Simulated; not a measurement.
## Geometry relaxation of Mo (part 1 of 2)

Mo (slab, 12 atoms in the cell), computed with DFT PBE, scalar-relativistic, plane waves, PAW, no spin polarisation.

The structure derives from an entry of the Crystallography Open Database. The input holds or restrains some coordinates. It belongs to a series of runs on one base structure; here: clean slab, lower planes held. Figures and captions count atoms from 1; the log counts them from 0 in places.

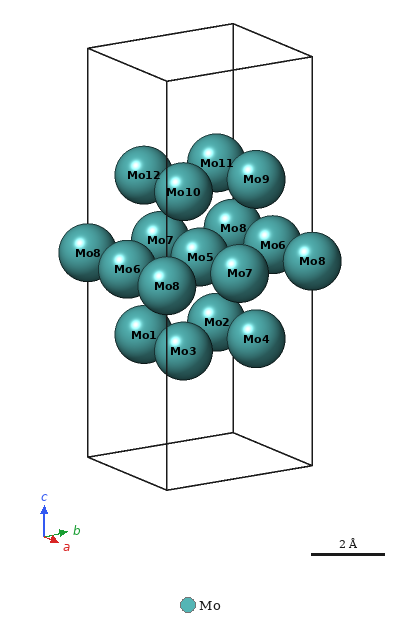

*The starting structure (spheres-only view of the cell of the calculation, with the vacuum cut short, seen slightly off an axis; atoms are numbered from 1 in the order of the input). An atom can appear more than once, as a periodic image.*

Input file:
```yaml
crystal:
  lattice:
    - [5.4740406974, 0.0, 0.0]
    - [-1.8246802325, 5.1609750635, 0.0]
    - [0.0, 0.0, 20.4695355133]
  atoms:
    - { symbol: Mo, position: [0.25, 0.25, 0.3908246963] }
    - { symbol: Mo, position: [0.25, 0.75, 0.3908246963] }
    - { symbol: Mo, position: [0.75, 0.25, 0.3908246963] }
    - { symbol: Mo, position: [0.75, 0.75, 0.3908246963] }
    - { symbol: Mo, position: [0.5, 0.5, 0.5] }
    - { symbol: Mo, position: [0.5, 0.0, 0.5] }
    - { symbol: Mo, position: [0.0, 0.5, 0.5] }
    - { symbol: Mo, position: [0.0, 0.0, 0.5] }
    - { symbol: Mo, position: [0.75, 0.75, 0.6091753037] }
    - { symbol: Mo, position: [0.75, 0.25, 0.6091753037] }
    - { symbol: Mo, position: [0.25, 0.75, 0.6091753037] }
    - { symbol: Mo, position: [0.25, 0.25, 0.6091753037] }
basis:
  ecutwfc: 420
kpoints:
  mp_grid: { grid: [4, 4, 1] }
hamiltonian:
  xc: pbe
scf:
  occupations: { method: gaussian, width: 0.1 }
output:
  forces: true
  eigenvalues: true
  write_density: true
  write_potential: true
  elf: true
  volumetric_format: npy
relax:
  adjacent_minimum: "off"
  f_tol: 0.03
  max_steps: 70
  constraints: [{ sites: [0, 1, 2, 3] }]
efield:
  axis: 3
  dipole_correction: true
  ramp_width: 0.04
```

Hardware: 4 threads of Intel Xeon (Sapphire Rapids), 16 GiB of memory available, shared host.

Command:
```bash
dft run input.yaml --threads 4 --pin off --max-ram 12288MiB --backend cpu --events-out ev --progress --plain --runs-dir out
```

Log:
```
Engine: dft, x86_64-unknown-linux-gnu
Pseudopotentials: kind: paw
Pseudopotential: Mo, paw, valence charge 14, recommended cutoff 420 eV (normal), Mo.paw
Functional definition: PBE
  parameter kappa = 0.804
  parameter beta = 0.06672455060314922
  exchange = pbe_x(kappa = kappa, mu = beta*pi^2/3)
  correlation = pbe_c(beta = beta)
Crystal: 12 atoms, lattice volume = 578.293 Å³
Basis set: ecut = 420 eV, 11297 PW (Γ), exchange–correlation on 80×80×288 points (8 copies of the dense FFT grid, shifted against one another)
Bands: 101, of which v1, the nominal top of the filled ones, is band 84 counted from 1 (83 counted from 0)
Symmetry: 16 space group operations
k-points: 7 of 16
Non-local potential: Mo, projectors of the file, l = 0: 3, l = 1: 2, l = 2: 2, l = 3: 1
PAW form: soft (Blöchl's): semilocal exchange-correlation on the pseudo side does not see the compensation charge
PAW one-centre angular grid: Mo, 590 points (default); XC on 64 Gauss nodes
Initial density: superposition of atomic densities (neutral atoms: chi_scale 0, normalization atom), corrected by the library's trained network
Initial wavefunctions: pseudopotential atomic-orbital guess
Functional: x = pbe(κ = 0.804, μ = 0.2195149727645171), c = pbe(β = 0.06672455060314922)
SCF iter   1: F=—  HF=-59461.887773 eV  |F-HF|=—  |Δ(HF+E_count)|=         —  Δρ=5.62e-3  dr2=5.93e-1  ethr=1.77e-3  p=0.000 e·Å  D=1.13e-14 V/Å  ΔV_dip=-0.00 eV  dr2_dipole=1.43e-9  V_vac-E_F(+/−)=4.94/4.94 eV  ⟨swp⟩=9.4  Hψ=3450  notcnv=0
efield: sawtooth ramp at fractional position 0.9800 (placed from the atoms, in the widest stretch of the axis that holds none; the zero of the levels goes with the place), width 0.0400; the density the first Hamiltonian is built on has a dipole p = 0.000 e·Å; the dipole correction subtracts the counter field D = 1.13e-14 V/Å, which shifts the + side's vacuum level by -0.00 eV against the − side's; the planar-averaged density in the ramp window peaks in size at 3.3e-5 e/Å³
preconditioner: auto → LDOS  [metal: Δε(μ)=0.073 eV  Ē_g=3.548 eV  σ=0.100 eV  W_gap=0.39  n_scr=102 (ndim 8)  ℏωp=13.1 eV  f_vac=0.578  D(μ)=13.43/eV (n_scr^D=80)  β→1.0]
SCF iter   2: F=—  HF=-59461.865757 eV  |F-HF|=—  |Δ(HF+E_count)|=   2.20e-2  Δρ=3.00e-3  dr2=1.73e-1  ethr=3.53e-4  p=0.000 e·Å  D=1.29e-7 V/Å  ΔV_dip=-0.00 eV  dr2_dipole=1.04e-9  V_vac-E_F(+/−)=4.72/4.72 eV  ⟨swp⟩=2.0  Hψ=1061  notcnv=0  defer=39
SCF iter   3: F=—  HF=-59461.852736 eV  |F-HF|=—  |Δ(HF+E_count)|=   1.30e-2  Δρ=6.63e-4  dr2=1.56e-2  ethr=1.03e-4  p=0.000 e·Å  D=1.60e-8 V/Å  ΔV_dip=-0.00 eV  dr2_dipole=1.14e-9  V_vac-E_F(+/−)=4.73/4.73 eV  ⟨swp⟩=2.0  Hψ=886  notcnv=0  defer=39
SCF iter   4: F=—  HF=-59461.852816 eV  |F-HF|=—  |Δ(HF+E_count)|=   7.95e-5  Δρ=1.70e-4  dr2=2.56e-4  ethr=9.31e-6  p=0.000 e·Å  D=4.69e-7 V/Å  ΔV_dip=-0.00 eV  dr2_dipole=6.23e-11  V_vac-E_F(+/−)=4.71/4.71 eV  ⟨swp⟩=2.0  Hψ=947  notcnv=0  defer=3
SCF iter   5: F=—  HF=-59461.852805 eV  |F-HF|=—  |Δ(HF+E_count)|=   1.09e-5  Δρ=6.40e-5  dr2=5.45e-5  ethr=1.52e-7  p=0.000 e·Å  D=1.03e-7 V/Å  ΔV_dip=-0.00 eV  dr2_dipole=8.14e-12  V_vac-E_F(+/−)=4.70/4.70 eV  ⟨swp⟩=3.3  Hψ=1322  notcnv=0  defer=3
SCF iter   6: F=-59461.852806 eV  HF=-59461.852810 eV  |F-HF|=4.59e-6  |Δ(HF+E_count)|=   5.44e-6  Δρ=2.66e-5  dr2=9.79e-6  ethr=1.34e-8  p=-0.000 e·Å  D=-2.79e-8 V/Å  ΔV_dip=0.00 eV  dr2_dipole=1.65e-12  V_vac-E_F(+/−)=4.70/4.70 eV  ⟨swp⟩=32.3  Hψ=8078  notcnv=0
SCF 1 converged in 6 iterations: F = -59461.852806 eV  dr2 = 9.79e-6
  greatest PAW one-centre occupation: 0.998 electrons in one spin orbital (limit 2), on the Mo atom at site 11 (counted from 0), in its partial waves of l = 0
relax step   1: F+E_penalty+E_count = -59461.85280565 eV  Δ(F+E_penalty+E_count) = +0.000e0 eV  max|allowed force component| = 7.036e-1 eV/Å  Δτ_max = 0.0000 Å  (6 SCF iters, dr2 threshold 2.25e-5 eV, accepted)
Initial density: handed on by an earlier stage of this run
Initial wavefunctions: those handed on with the density
iter 1 solved again at ethr=3.01e-3 eV; its pass at ethr=3.10e-3 eV (dr2=5.06e0 eV) is discarded
SCF iter   1: F=—  HF=-59462.332216 eV  |F-HF|=—  |Δ(HF+E_count)|=         —  Δρ=1.52e-2  dr2=5.01e0  ethr=3.01e-3  p=0.000 e·Å  D=4.17e-6 V/Å  ΔV_dip=-0.00 eV  dr2_dipole=1.06e0  V_vac-E_F(+/−)=4.72/4.72 eV  ⟨swp⟩=1.0  Hψ=2625  notcnv=0  defer=6
efield: sawtooth ramp at fractional position 0.9800 (handed on by an earlier solve), width 0.0400; the density the first Hamiltonian is built on has a dipole p = 0.000 e·Å; the dipole correction subtracts the counter field D = 4.17e-6 V/Å, which shifts the + side's vacuum level by -0.00 eV against the − side's; the planar-averaged density in the ramp window peaks in size at 5.5e-6 e/Å³
preconditioner: auto → LDOS  [metal: Δε(μ)=0.039 eV  Ē_g=3.700 eV  σ=0.100 eV  W_gap=0.21  n_scr=102 (ndim 8)  ℏωp=13.1 eV  f_vac=0.588  D(μ)=11.30/eV (n_scr^D=66)  β→1.0]
SCF iter   2: F=—  HF=-59462.195865 eV  |F-HF|=—  |Δ(HF+E_count)|=   1.36e-1  Δρ=6.50e-3  dr2=7.74e-1  ethr=2.98e-3  p=0.045 e·Å  D=1.42e-2 V/Å  ΔV_dip=-0.29 eV  dr2_dipole=5.02e-3  V_vac-E_F(+/−)=4.47/4.76 eV  ⟨swp⟩=2.7  Hψ=1072  notcnv=0  defer=15
SCF iter   3: F=—  HF=-59462.148361 eV  |F-HF|=—  |Δ(HF+E_count)|=   4.75e-2  Δρ=3.92e-3  dr2=3.75e-1  ethr=4.61e-4  p=0.013 e·Å  D=4.16e-3 V/Å  ΔV_dip=-0.09 eV  dr2_dipole=1.81e-3  V_vac-E_F(+/−)=4.66/4.74 eV  ⟨swp⟩=2.7  Hψ=1374  notcnv=0  defer=61
SCF iter   4: F=—  HF=-59462.113529 eV  |F-HF|=—  |Δ(HF+E_count)|=   3.48e-2  Δρ=6.27e-4  dr2=5.97e-3  ethr=2.23e-4  p=0.016 e·Å  D=4.95e-3 V/Å  ΔV_dip=-0.10 eV  dr2_dipole=5.65e-4  V_vac-E_F(+/−)=4.64/4.74 eV  ⟨swp⟩=2.0  Hψ=876  notcnv=0  defer=61
SCF iter   5: F=—  HF=-59462.112281 eV  |F-HF|=—  |Δ(HF+E_count)|=   1.25e-3  Δρ=3.96e-4  dr2=3.26e-3  ethr=3.55e-6  p=0.012 e·Å  D=3.62e-3 V/Å  ΔV_dip=-0.07 eV  dr2_dipole=4.06e-5  V_vac-E_F(+/−)=4.65/4.73 eV  ⟨swp⟩=2.7  Hψ=1199  notcnv=0  defer=64
SCF iter   6: F=—  HF=-59462.112090 eV  |F-HF|=—  |Δ(HF+E_count)|=   1.92e-4  Δρ=1.27e-4  dr2=3.70e-4  ethr=1.94e-6  p=0.011 e·Å  D=3.58e-3 V/Å  ΔV_dip=-0.07 eV  dr2_dipole=1.49e-6  V_vac-E_F(+/−)=4.65/4.73 eV  ⟨swp⟩=2.0  Hψ=860  notcnv=0  defer=64
SCF iter   7: F=-59462.112090 eV  HF=-59462.112101 eV  |F-HF|=1.10e-5  |Δ(HF+E_count)|=   1.14e-5  Δρ=2.75e-5  dr2=1.42e-5  ethr=1.84e-8  p=0.011 e·Å  D=3.41e-3 V/Å  ΔV_dip=-0.07 eV  dr2_dipole=1.50e-6  V_vac-E_F(+/−)=4.66/4.73 eV  ⟨swp⟩=23.3  Hψ=7951  notcnv=0
SCF 2 converged in 7 iterations: F = -59462.112090 eV  dr2 = 1.42e-5
relax step   2: F+E_penalty+E_count = -59462.11208991 eV  Δ(F+E_penalty+E_count) = -2.593e-1 eV  max|allowed force component| = 3.036e-1 eV/Å  Δτ_max = 0.1988 Å  (7 SCF iters, dr2 threshold 3.09e-5 eV, accepted)
SCF iter   1: F=—  HF=-59462.130120 eV  |F-HF|=—  |Δ(HF+E_count)|=         —  Δρ=1.45e-3  dr2=4.39e-2  ethr=2.15e-4  p=0.011 e·Å  D=3.41e-3 V/Å  ΔV_dip=-0.07 eV  dr2_dipole=4.15e-3  V_vac-E_F(+/−)=4.66/4.73 eV  ⟨swp⟩=2.0  Hψ=1176  notcnv=0  defer=34
efield: sawtooth ramp at fractional position 0.9800 (handed on by an earlier solve), width 0.0400; the density the first Hamiltonian is built on has a dipole p = 0.011 e·Å; the dipole correction subtracts the counter field D = 3.41e-3 V/Å, which shifts the + side's vacuum level by -0.07 eV against the − side's; the planar-averaged density in the ramp window peaks in size at 5.4e-6 e/Å³
preconditioner: auto → LDOS  [metal: Δε(μ)=0.042 eV  Ē_g=3.671 eV  σ=0.100 eV  W_gap=0.24  n_scr=102 (ndim 8)  ℏωp=13.1 eV  f_vac=0.587  D(μ)=9.35/eV (n_scr^D=52)  β→1.0]
SCF iter   2: F=—  HF=-59462.130499 eV  |F-HF|=—  |Δ(HF+E_count)|=   3.79e-4  Δρ=1.14e-3  dr2=3.41e-2  ethr=2.61e-5  p=-0.000 e·Å  D=-5.01e-5 V/Å  ΔV_dip=0.00 eV  dr2_dipole=8.38e-7  V_vac-E_F(+/−)=4.70/4.70 eV  ⟨swp⟩=2.0  Hψ=1071  notcnv=0  defer=34
SCF iter   3: F=—  HF=-59462.127899 eV  |F-HF|=—  |Δ(HF+E_count)|=   2.60e-3  Δρ=3.84e-4  dr2=3.51e-3  ethr=2.03e-5  p=0.005 e·Å  D=1.50e-3 V/Å  ΔV_dip=-0.03 eV  dr2_dipole=1.09e-7  V_vac-E_F(+/−)=4.68/4.71 eV  ⟨swp⟩=2.0  Hψ=898  notcnv=0  defer=34
SCF iter   4: F=—  HF=-59462.128110 eV  |F-HF|=—  |Δ(HF+E_count)|=   2.11e-4  Δρ=6.94e-5  dr2=6.27e-5  ethr=2.09e-6  p=0.004 e·Å  D=1.16e-3 V/Å  ΔV_dip=-0.02 eV  dr2_dipole=6.74e-7  V_vac-E_F(+/−)=4.68/4.71 eV  ⟨swp⟩=3.0  Hψ=974  notcnv=0  defer=34
SCF iter   5: F=—  HF=-59462.128099 eV  |F-HF|=—  |Δ(HF+E_count)|=   1.03e-5  Δρ=3.30e-5  dr2=1.98e-5  ethr=3.73e-8  p=0.003 e·Å  D=1.03e-3 V/Å  ΔV_dip=-0.02 eV  dr2_dipole=6.48e-7  V_vac-E_F(+/−)=4.68/4.70 eV  ⟨swp⟩=3.0  Hψ=1257  notcnv=0  defer=34
SCF iter   6: F=-59462.128099 eV  HF=-59462.128102 eV  |F-HF|=2.28e-6  |Δ(HF+E_count)|=   2.13e-6  Δρ=1.28e-5  dr2=3.34e-6  ethr=3.43e-9  p=0.003 e·Å  D=1.02e-3 V/Å  ΔV_dip=-0.02 eV  dr2_dipole=6.02e-9  V_vac-E_F(+/−)=4.68/4.70 eV  ⟨swp⟩=19.3  Hψ=7001  notcnv=0
SCF 3 converged in 6 iterations: F = -59462.128099 eV  dr2 = 3.34e-6
relax step   3: F+E_penalty+E_count = -59462.12809925 eV  Δ(F+E_penalty+E_count) = -1.601e-2 eV  max|allowed force component| = 8.879e-2 eV/Å  Δτ_max = 0.0142 Å  (6 SCF iters, dr2 threshold 5.76e-6 eV, accepted)
SCF iter   1: F=—  HF=-59462.129712 eV  |F-HF|=—  |Δ(HF+E_count)|=         —  Δρ=7.74e-4  dr2=2.02e-2  ethr=5.18e-5  p=0.003 e·Å  D=1.02e-3 V/Å  ΔV_dip=-0.02 eV  dr2_dipole=4.57e-3  V_vac-E_F(+/−)=4.68/4.70 eV  ⟨swp⟩=2.0  Hψ=1108  notcnv=0  defer=5
efield: sawtooth ramp at fractional position 0.9800 (handed on by an earlier solve), width 0.0400; the density the first Hamiltonian is built on has a dipole p = 0.003 e·Å; the dipole correction subtracts the counter field D = 1.02e-3 V/Å, which shifts the + side's vacuum level by -0.02 eV against the − side's; the planar-averaged density in the ramp window peaks in size at 5.4e-6 e/Å³
preconditioner: auto → LDOS  [metal: Δε(μ)=0.044 eV  Ē_g=3.672 eV  σ=0.100 eV  W_gap=0.24  n_scr=102 (ndim 8)  ℏωp=13.1 eV  f_vac=0.587  D(μ)=9.44/eV (n_scr^D=52)  β→1.0]
SCF iter   2: F=—  HF=-59462.129030 eV  |F-HF|=—  |Δ(HF+E_count)|=   6.82e-4  Δρ=2.49e-4  dr2=1.09e-3  ethr=1.20e-5  p=-0.001 e·Å  D=-2.39e-4 V/Å  ΔV_dip=0.00 eV  dr2_dipole=5.63e-7  V_vac-E_F(+/−)=4.70/4.69 eV  ⟨swp⟩=1.6  Hψ=843  notcnv=0  defer=5
SCF iter   3: F=—  HF=-59462.129008 eV  |F-HF|=—  |Δ(HF+E_count)|=   2.21e-5  Δρ=1.38e-4  dr2=4.45e-4  ethr=6.49e-7  p=0.002 e·Å  D=4.99e-4 V/Å  ΔV_dip=-0.01 eV  dr2_dipole=1.03e-5  V_vac-E_F(+/−)=4.69/4.70 eV  ⟨swp⟩=3.0  Hψ=1278  notcnv=0  defer=5
SCF iter   4: F=—  HF=-59462.128926 eV  |F-HF|=—  |Δ(HF+E_count)|=   8.21e-5  Δρ=2.68e-5  dr2=1.11e-5  ethr=2.65e-7  p=0.000 e·Å  D=1.44e-4 V/Å  ΔV_dip=-0.00 eV  dr2_dipole=1.11e-8  V_vac-E_F(+/−)=4.69/4.70 eV  ⟨swp⟩=2.1  Hψ=965  notcnv=0  defer=5
SCF iter   5: F=—  HF=-59462.129468 eV  |F-HF|=—  |Δ(HF+E_count)|=   5.42e-4  Δρ=7.88e-6  dr2=1.51e-6  ethr=6.62e-9  p=0.000 e·Å  D=3.94e-5 V/Å  ΔV_dip=-0.00 eV  dr2_dipole=6.54e-8  V_vac-E_F(+/−)=4.69/4.69 eV  ⟨swp⟩=2.4  Hψ=1061  notcnv=0  defer=5
SCF iter   6: F=-59462.129469 eV  HF=-59462.129469 eV  |F-HF|=5.03e-8  |Δ(HF+E_count)|=   6.12e-7  Δρ=2.18e-6  dr2=8.29e-8  ethr=5.95e-11  p=0.000 e·Å  D=5.13e-6 V/Å  ΔV_dip=-0.00 eV  dr2_dipole=2.76e-8  V_vac-E_F(+/−)=4.69/4.69 eV  ⟨swp⟩=16.6  Hψ=6418  notcnv=0
SCF 4 converged in 6 iterations: F = -59462.129469 eV  dr2 = 8.29e-8
  greatest PAW one-centre occupation: 0.998 electrons in one spin orbital (limit 2), on the Mo atom at site 3 (counted from 0), in its partial waves of l = 0
relax step   4: F+E_penalty+E_count = -59462.12946851 eV  Δ(F+E_penalty+E_count) = -1.369e-3 eV  max|allowed force component| = 1.451e-3 eV/Å  Δτ_max = 0.0080 Å  (6 SCF iters, accepted)
```

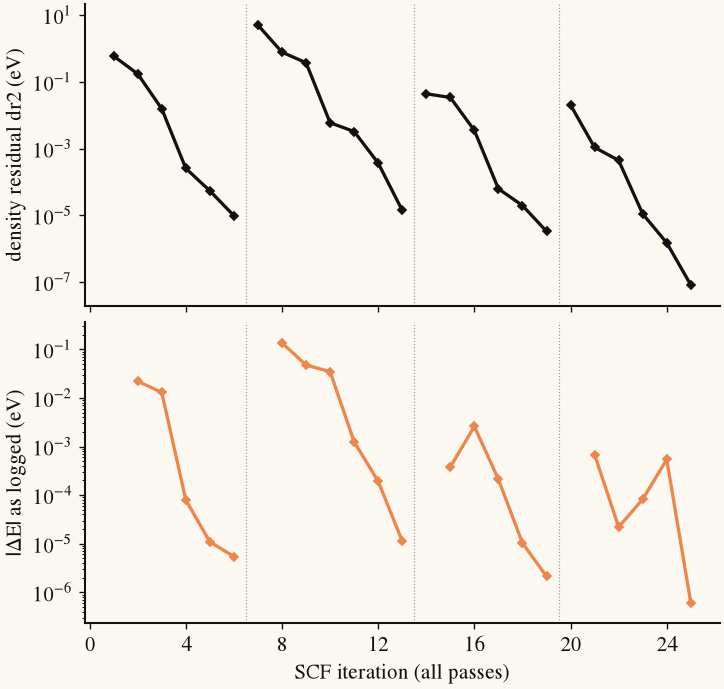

*Convergence of the self-consistent field: density residual dr2 and size of the energy change against the SCF iteration. The dotted lines part the SCF passes of the relaxation: geometry steps, rejected trials and re-solves on a re-selected basis.*

The passes take 6, 7, 6 and 6 iterations.

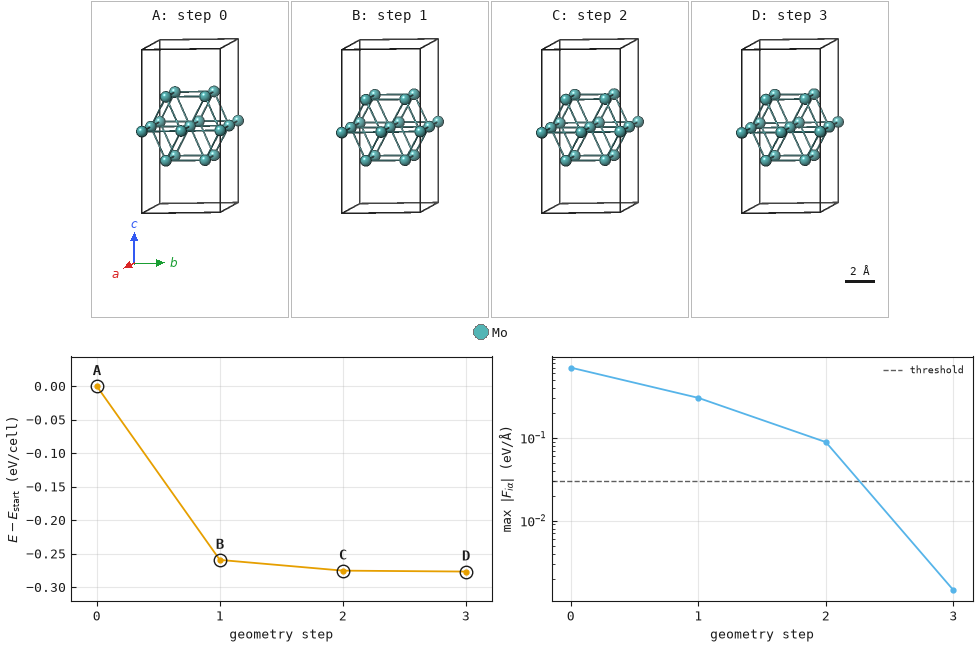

*Frames of the restrained relaxation (ball-and-stick view of the cell of the calculation, with the vacuum cut short, seen slightly off an axis) above the curves, on which the letters mark them (the first geometry is step 0 here and step 1 in the log).*

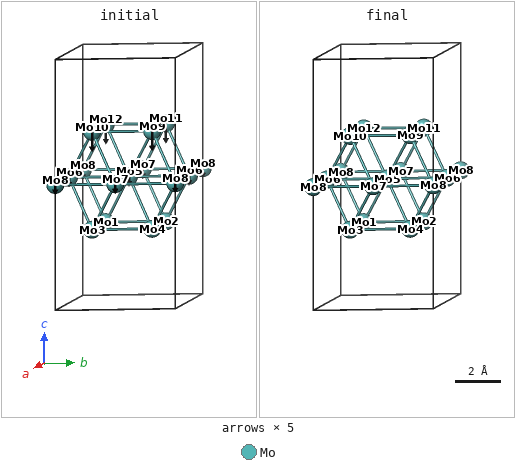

*Before (left) and after (right) the restrained relaxation, at one scale (ball-and-stick view of the cell of the calculation, with the vacuum cut short, seen slightly off an axis). The black arrows give the displacements, magnified 5 times.*

The energy falls by 0.277 eV per cell of the calculation in 3 geometry steps. The largest force component goes from 0.7 to 0.0015 eV/Å. The largest moves, 0.19 Å, are those of Mo9, Mo10, Mo11 and Mo12. The cell doesn't change. Among the contacts that change: Mo1–Mo5 2.737 → 2.662 Å. Among the angles that change: Mo6–Mo2–Mo7 70.5° → 72.8°. (Atoms are counted from 1 in the order of the input.)
